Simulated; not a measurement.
## Run report: Pt$_{16}$Te$_{23}$F, single-point calculation (part 1 of 2)

System: Pt$_{16}$Te$_{23}$F (defect cell, 40 atoms in the cell).
Method: DFT PBE, scalar-relativistic, plane waves, PAW, spin-polarised.

The structure derives from a Materials Project entry.

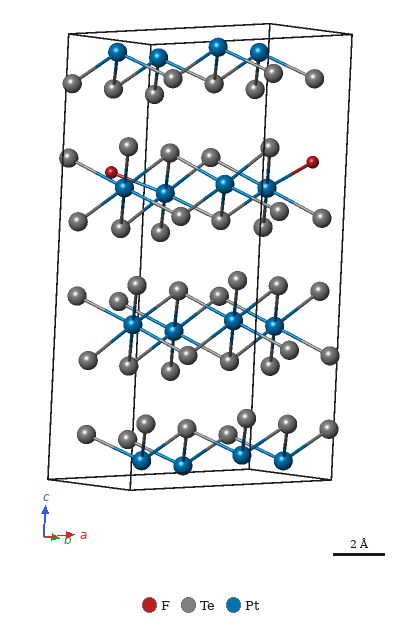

The input geometry (ball-and-stick view of the reduced cell, seen at an oblique angle; bonded neighbours outside the cell are drawn too). An atom can appear more than once, as a periodic image.

**Summary**

```csv
quantity,value
outcome,converged
electrons treated,663
free energy,−361728.4366 eV
Fermi energy,12.744 eV
gap on the k-point mesh,none (metallic)
net moment of the cell,0.00 μB
integrated absolute moment,0.00 μB
largest force (length of the vector),0.046 eV/Å
hardware,"8 threads of Arm Neoverse V2, 24 GiB of memory available, shared host"
wall time,6 min (CPU time 47 min)
peak memory,13 GiB
```

**Notes**

The program warns: no lower state was ruled out. Spin–orbit coupling is left out, which matters for Pt.

**The input**
```yaml
crystal:
  lattice:
    - [6.957918, -4.017536, 0.0]
    - [6.957918, 4.017536, 0.0]
    - [-2.337081, 0.0, 17.762142]
  atoms:
    - { symbol: F, position: [0.0956465074, 0.1731528697, 0.7113364406] }
    - { symbol: Te, position: [0.1268009906, 0.6210492439, 0.7335063147] }
    - { symbol: Te, position: [0.6255775554, 0.1205895347, 0.7351378709] }
    - { symbol: Te, position: [0.6241738299, 0.6205170908, 0.7333331785] }
    - { symbol: Te, position: [0.4772104807, 0.4814585133, 0.8886749857] }
    - { symbol: Te, position: [0.4776915513, 0.9817920396, 0.8879223671] }
    - { symbol: Te, position: [0.9776815071, 0.4822472851, 0.8883130835] }
    - { symbol: Te, position: [0.9779600544, 0.9820719203, 0.8883098609] }
    - { symbol: Te, position: [0.4421728462, 0.40878384, 0.5825447417] }
    - { symbol: Te, position: [0.4292096494, 0.9258969537, 0.5789316271] }
    - { symbol: Te, position: [0.9290408355, 0.4330136307, 0.5752815513] }
    - { symbol: Te, position: [0.9390449323, 0.9267366871, 0.5787682018] }
    - { symbol: Te, position: [0.3792849767, 0.3782033325, 0.2654826172] }
    - { symbol: Te, position: [0.3820704339, 0.8767076043, 0.2669703197] }
    - { symbol: Te, position: [0.8805841387, 0.3760396522, 0.2667617634] }
    - { symbol: Te, position: [0.8781259148, 0.8757565482, 0.2671337495] }
    - { symbol: Te, position: [0.0156510551, 0.0205808699, 0.1136899735] }
    - { symbol: Te, position: [0.0162503848, 0.5202173849, 0.1128441728] }
    - { symbol: Te, position: [0.5169106813, 0.0192015542, 0.11276995] }
    - { symbol: Te, position: [0.5165166038, 0.5212868952, 0.1143606586] }
    - { symbol: Te, position: [0.072095487, 0.0695315028, 0.4234481664] }
    - { symbol: Te, position: [0.0749925032, 0.5684441958, 0.4237899458] }
    - { symbol: Te, position: [0.5707072637, 0.0728341295, 0.423753237] }
    - { symbol: Te, position: [0.5706892637, 0.5684440043, 0.4239057086] }
    - { symbol: Pt, position: [0.2752121152, 0.274293771, 0.6545342523] }
    - { symbol: Pt, position: [0.286104238, 0.7589322567, 0.6519266254] }
    - { symbol: Pt, position: [0.7807138867, 0.2745848661, 0.6545164071] }
    - { symbol: Pt, position: [0.7783981066, 0.775652921, 0.6548516877] }
    - { symbol: Pt, position: [0.2259687211, 0.2232849633, 0.3449447401] }
    - { symbol: Pt, position: [0.2255488852, 0.7244756843, 0.3447796197] }
    - { symbol: Pt, position: [0.7263878784, 0.2229850424, 0.3449838095] }
    - { symbol: Pt, position: [0.7270495902, 0.7222933918, 0.3477802858] }
    - { symbol: Pt, position: [0.172015004, 0.1747501149, 0.0426586563] }
    - { symbol: Pt, position: [0.1732083941, 0.6747870129, 0.0432270986] }
    - { symbol: Pt, position: [0.6700325057, 0.1773391563, 0.0428453783] }
    - { symbol: Pt, position: [0.6712324123, 0.6744516933, 0.0422391611] }
    - { symbol: Pt, position: [0.3230234066, 0.3258842919, 0.9592589743] }
    - { symbol: Pt, position: [0.3232891541, 0.826837742, 0.9587625157] }
    - { symbol: Pt, position: [0.823767151, 0.3266281042, 0.958535504] }
    - { symbol: Pt, position: [0.8228656596, 0.8269734901, 0.9589627193] }
magnetization:
  spin_polarized: true
basis:
  ecutwfc: 420
  fft_grid_basis: typed
kpoints:
  mp_grid: { grid: [2, 2, 1] }
hamiltonian:
  xc: pbe
  pseudopotentials: { kind: paw }
scf:
  occupations: { method: gaussian, width: 0.05 }
  n_extra_bands: 15
output:
  forces: true
  stress: false
  eigenvalues: true
  bader: false
  write_density: false
  volumetric_format: npy
  populations: true
  band_densities:
    - { e_range: [-0.25, 0.25] }
    - { e_range: [-1.2, 0.0] }
    - { e_range: [0.0, 1.2] }
  dos:
    e_range: [-30, 8]
    de: 0.02
    method: { smearing: { sigma: 0.03, scheme: gaussian } }
    projected: { site_lists: { F: [F], Pt: [Pt], Te: [Te] } }
checkpoint:
  read: start.run
  write: ck
  compress: false
  write_wavefunctions: false
  write_every: 100000
```

Command:
```bash
dft run input.yaml --threads 8 --pin off --max-ram 16384MiB --backend cpu --events-out ev --progress --plain --runs-dir out
```

**Log**
```
Warning: checkpoint.read: spin seed differs: saved 20a4f9eb5d27…, current 742932df1470…; the loaded state replaces the seed-built initial guess (but the starting_ns of a DFT+U solve that opens without the state's occupation matrices), so the run may converge into the producing seed's basin, or, where the symmetry group that follows from this deck's starting moments and starting_ns does not hold the saved magnetisation, lose that magnetisation at its first build. Where atoms have moved since the state was saved, this difference can also decide whether moments are moved with them. A self-consistent run of this deck without the state starts from its starting moments and, under a DFT+U term, its starting_ns
scf.n_extra_bands = 15 over 332 filled bands (N_el = 663.0): the run solves 347 bands
Engine: dft, aarch64-unknown-linux-gnu
Pseudopotentials: kind: paw
Pseudopotential: F, paw, valence charge 7, recommended cutoff 420 eV (normal), F.paw
Pseudopotential: Te, paw, valence charge 16, recommended cutoff 420 eV (normal), Te.paw
Pseudopotential: Pt, paw, valence charge 18, recommended cutoff 420 eV (normal), Pt.paw
Functional definition: PBE
  parameter kappa = 0.804
  parameter beta = 0.06672455060314922
  exchange = pbe_x(kappa = kappa, mu = beta*pi^2/3)
  correlation = pbe_c(beta = beta)
Crystal: 40 atoms, lattice volume = 993.035 Å³
Basis set: ecut = 420 eV, 19463 PW (Γ), exchange–correlation on 108×108×240 points (8 copies of the dense FFT grid, shifted against one another)
Bands: 347, of which v1, the nominal top of the filled ones, is band 332 counted from 1 (331 counted from 0)
Symmetry: 1 space group operations
Space group: P1 (ITA 1), of the structure as read, at distance tolerance 1.0e-4 Å
k-points: 4
Non-local potential: F, projectors of the file, l = 0: 2, l = 1: 2, l = 2: 1
Non-local potential: Te, projectors of the file, l = 0: 2, l = 1: 2, l = 2: 2, l = 3: 2
Non-local potential: Pt, projectors of the file, l = 0: 3, l = 1: 2, l = 2: 2, l = 3: 1
PAW form: soft (Blöchl's): semilocal exchange-correlation on the pseudo side does not see the compensation charge
PAW one-centre angular grid: F, 110 points (default); XC on 64 Gauss nodes
PAW one-centre angular grid: Te, 590 points (default); XC on 64 Gauss nodes
PAW one-centre angular grid: Pt, 590 points (default); XC on 64 Gauss nodes
Initial density: read from a saved state, or passed on in memory by an earlier SCF of this step, an earlier step, the calling program or the single point that the run made first
Stability of the state it starts from, as read at its close in the collinear treatment: not read negative (Ritz values of 1 − χ₀K, real part plus size of imaginary part, from 1.2 to 1.3, by its mixing steps under no symmetry); its run was given moments
Initial wavefunctions: pseudopotential atomic-orbital guess
Functional: x = pbe(κ = 0.804, μ = 0.2195149727645171), c = pbe(β = 0.06672455060314922)
iter 1 solved again at ethr=7.37e-8 eV; its pass at ethr=3.10e-3 eV (dr2=4.88e-4 eV) is discarded
SCF iter   1: F=—  HF=-361728.435832 eV  |F-HF|=—  |Δ(HF+E_count)|=         —  Δρ=1.03e-6 (↑1.00e-6 ↓1.03e-6)  dr2=8.99e-8  dr2_m=3.80e-11  M=-0.000 μB ∫|m|=0.000 μB  β_m=0.30  ethr=7.37e-8  ⟨swp⟩=4.0  Hψ=19430  notcnv=0
eigensolver tolerance schedule: the retry pair's looser diagonalisation over-reported the residual by 5430.28 of it (diagonalisation noise at 0.15 of the residual, at the tolerance the schedule requests for it); recorded, not acted on — ethr = c·dr2/N_el stays at c = 1.0e-1
preconditioner: auto → Kerker (q_TF=auto, 2.551 Å⁻¹)  [metal: Δε(μ)=0.016 eV  Ē_g=5.575 eV  σ=0.050 eV  W_gap=0.18  n_scr=284 (ndim 8)  ℏωp=20.5 eV  f_vac=0.035  D(μ)=32.06/eV (n_scr^D=230)]
spin=Collinear: Kerker preconditioning applied to the charge; magnetization (m = ρ↑ − ρ↓) channel mixes plain (no charge-response kernel on spin).
SCF iter   2: F=—  HF=-361728.436567 eV  |F-HF|=—  |Δ(HF+E_count)|=   7.35e-4  Δρ=4.93e-7 (↑4.93e-7 ↓4.91e-7)  dr2=4.03e-8  dr2_m=2.37e-11  M=-0.000 μB ∫|m|=0.000 μB  β_m=0.40  ethr=1.36e-11  ⟨swp⟩=7.0  Hψ=11988  notcnv=0
SCF iter   3: F=-361728.436567 eV  HF=-361728.436567 eV  |F-HF|=1.51e-8  |Δ(HF+E_count)|=  6.40e-10  Δρ=3.09e-7 (↑3.06e-7 ↓3.09e-7)  dr2=2.64e-8  dr2_m=9.67e-12  M=-0.000 μB ∫|m|=0.000 μB  ethr=6.08e-12  ⟨swp⟩=1.0  Hψ=5588  notcnv=0
SCF 1 converged in 3 iterations: F = -361728.436567 eV  dr2 = 2.64e-8
  greatest PAW one-centre occupation: 1.000 electrons in one spin orbital (limit 2), on the Pt atom at site 28 (counted from 0), in its partial waves of l = 0
NSCF: frozen V_eff on 4 k-points
SCF converged after 3 iterations
Stability not told: one more pass did not bear out a value that the check read (along that value's direction the trial steps together read 1.9e-1, that pass 3.1e-1); the value that it reports is 1.9e-1: no lower mode is shown, and none is ruled out
Magnetization: -0.0000 μB (331.5000 up, 331.5000 down)
Absolute magnetization: 0.0000 μB (∫|ρ↑−ρ↓|, with the PAW one-centre terms)
Spin contamination: 0.0000 ħ² per cell (⟨S²⟩ above its minimum at these occupations)
Per-site moments (μB) at R_I (Å): [(-5.814640869589978e-7, 0.9645905951798317), (-9.761490971853638e-9, 1.1074466652158819), (3.655531842220541e-8, 1.1185578232953146), (-1.0445998838811383e-8, 1.1062948068509026), (-8.841758607639467e-7, 1.0865826552623745), (-5.260198483942272e-7, 1.0871645626844737), (-5.368971376045692e-7, 1.0857542181308282), (-4.6293622318167385e-7, 1.0849169144990713), (-4.367648955397867e-8, 1.0745230046012586), (-4.348966380599584e-8, 1.0999127358881406), (-1.0255211825141995e-7, 1.1104844181057354), (-7.226425104291031e-8, 1.1011153215415321), (3.2126734481177254e-9, 1.118444682930511), (-1.5103009592392972e-8, 1.1147690551509524), (1.4745900129947695e-8, 1.1125003214269031), (-8.564162789773128e-9, 1.115770270746536), (-7.178173651988414e-7, 1.0887974020955622), (-7.0494269966827e-7, 1.087099911973203), (-7.127222369293029e-7, 1.0854291232616613), (-4.107689429794269e-7, 1.0845601650747556), (-1.0611605017857942e-7, 1.113331285024399), (-6.364720083482662e-8, 1.1116436736974418), (-7.072663577061257e-8, 1.1130438273507424), (-2.983841360866485e-8, 1.1135076361213145), (-2.0616254976409384e-8, 0.9645905951798317), (-1.9537547737934786e-7, 1.0965653013490704), (-8.251861993977719e-8, 0.9802037967634547), (-1.422306682139348e-8, 1.1104844181057354), (-2.602012055628939e-8, 1.1125003214269031), (-1.0642611643681018e-8, 1.113331285024399), (3.7142270582968964e-9, 1.114241779681394), (2.214244361150503e-8, 1.1116436736974418), (-3.9984209492708273e-7, 1.0854291232616613), (-4.2071239063346714e-7, 1.0845601650747556), (-4.465437950441469e-7, 1.0873545564907225), (-5.039723320636923e-7, 1.0863382758081486), (-4.0166421414935584e-7, 1.0871645626844737), (-3.988465929819675e-7, 1.0865826552623745), (-4.0396015119185634e-7, 1.0849169144990713), (-3.887484807253365e-7, 1.0866427321355474)]
Free energy (F): -361728.436567 eV
Harris-Foulkes:  -361728.436567 eV  (|F-HF|=1.51e-8)
Internal energy: -361728.396488 eV  (E = F + TS)
E sigma→0 (E₀):  -361728.416528 eV
Entropy (-TS):   -0.040079 eV (-1.002 meV/atom)
Fermi energy:    12.744378 eV
--- Per-component energies (eV) ---
  E_band       = -9843.752663
  E_kinetic    = 14567.805994
  E_local      = -70052.193883  (includes V_loc(G=0)·N_el)
  E_nonlocal   = -3873.319635
  E_hartree    = 35149.130126
  E_xc         = -7130.553743
  E_vxc        = -7347.845577  (∫ρ·V_xc dr)
  E_paw        = -258706.022572  (= ΣΔE_a)
  E_vpaw       = -13436.454329  (= ΣTr[D̂ρ^β])
  E_aug_tail   = 0.001338  (compensation charges beyond the density's cutoff)
  E_ewald      = -71683.244113
  E_smearing   = -0.040079  (= −TS)
  E_closure    = 0.000000  (closes the sum)
  Σ components = -361728.436567   (vs F -361728.436567, Δ=0.00e0)
--- Forces (eV/Å), atoms counted from 1 ---
  atom   1  F      0.02093324     0.02623587    -0.00723902
  atom   2  Te     0.00379412     0.00610683     0.00161195
  atom   3  Te    -0.00277525    -0.01495567    -0.01490303
  atom   4  Te     0.02058084     0.00088254     0.01320453
  atom   5  Te     0.00677714     0.01286795     0.00647800
  atom   6  Te    -0.00080505     0.00597180     0.01089724
  atom   7  Te    -0.00215512    -0.00296213     0.00200581
  atom   8  Te    -0.00035190    -0.00034615     0.00500786
  atom   9  Te    -0.01730648    -0.02550759     0.03376948
  atom  10  Te    -0.00000112    -0.01171921    -0.02730500
  atom  11  Te    -0.01061939    -0.01246365     0.01539539
  atom  12  Te    -0.01208579    -0.00534337    -0.02078702
  atom  13  Te     0.00241236    -0.00578598    -0.00769678
  atom  14  Te    -0.00685481     0.00718316    -0.00482231
  atom  15  Te    -0.00095894    -0.00032767    -0.00747641
  atom  16  Te     0.01351926    -0.00622203    -0.01010157
  atom  17  Te     0.00689445     0.00519655    -0.00184267
  atom  18  Te    -0.00349332     0.00600711     0.00092361
  atom  19  Te    -0.00783457     0.00966396    -0.00336757
  atom  20  Te     0.00674030     0.00188289    -0.00701709
  atom  21  Te    -0.00217933     0.00429907     0.01638365
  atom  22  Te     0.00979989    -0.01509248     0.01822180
  atom  23  Te     0.00736212     0.00826001     0.01031894
  atom  24  Te    -0.01716435     0.00033233     0.02109701
  atom  25  Pt     0.00336323     0.00974009    -0.02403509
  atom  26  Pt    -0.01106018     0.01300280    -0.01347360
  atom  27  Pt     0.00227055     0.00145169    -0.02521864
  atom  28  Pt     0.00117999     0.00372963     0.00755524
  atom  29  Pt     0.00067975    -0.00094136    -0.00087184
  atom  30  Pt    -0.00273599     0.00194741    -0.00302491
  atom  31  Pt    -0.00103884    -0.00073930    -0.00356541
  atom  32  Pt     0.00045730     0.00360488     0.00878023
  atom  33  Pt    -0.00266705    -0.01024056    -0.00136246
  atom  34  Pt     0.00424179    -0.00541913     0.00517222
  atom  35  Pt     0.00741545    -0.00083054     0.00926378
  atom  36  Pt     0.00724382    -0.00211072     0.01328649
  atom  37  Pt    -0.01831689    -0.00392244    -0.01454688
  atom  38  Pt     0.00541601     0.00408836     0.00312446
  atom  39  Pt     0.00562234    -0.00829449    -0.00099249
  atom  40  Pt    -0.01634109     0.00071253    -0.00274015
  max |Σ_I F_I| component: 1.08e-4 eV/Å
--- Band table (eV; the first three rows and the last of 8) ---
```
